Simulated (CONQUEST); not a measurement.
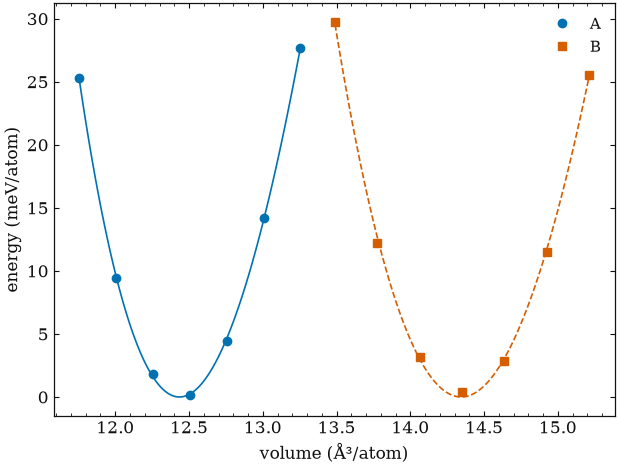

The figure compares two calculations of the energy against volume, each curve from its own zero. The first is for TiPbO₃, space group Pm-3m (No. 221).

The cell holds 5 atoms.

Calculation (CONQUEST 1.3): DFT in numerical atomic orbitals with pseudopotentials, no spin polarisation; energies at scaled volumes of the given cell, shape and fractions fixed, counted from the fit's minimum, third-order Birch-Murnaghan fit. Level: PBE.

k mesh 7×7×7; occupations Fermi–Dirac; smearing width 0.05 eV; potentials PseudoDojo NC PBE; program settings basis DZ, grid points 48,48,48.

In the second, Ti is replaced by Hf on all its sites, which gives HfPbO₃ in the same structure.

### Which of A and B is the second calculation, and what did the change do?

B. The equilibrium volume rises from 12.44 to 14.35 Å³/atom (+15 %) and the bulk modulus falls from 191 to 170 GPa (−11 %).

For both, limits of the calculation: small atomic basis; spin-orbit coupling left out, heavy elements.

V0 and the bulk modulus come from third-order Birch–Murnaghan fits.

Timing: of two timed runs behind this (PBE equation of state), the shorter needed 7.8 min of wall time and the longer 32 min, on one thread of AMD EPYC (Zen 3) or Intel Xeon Platinum 8488C (Sapphire Rapids). The hosts were shared, so the times are rough.
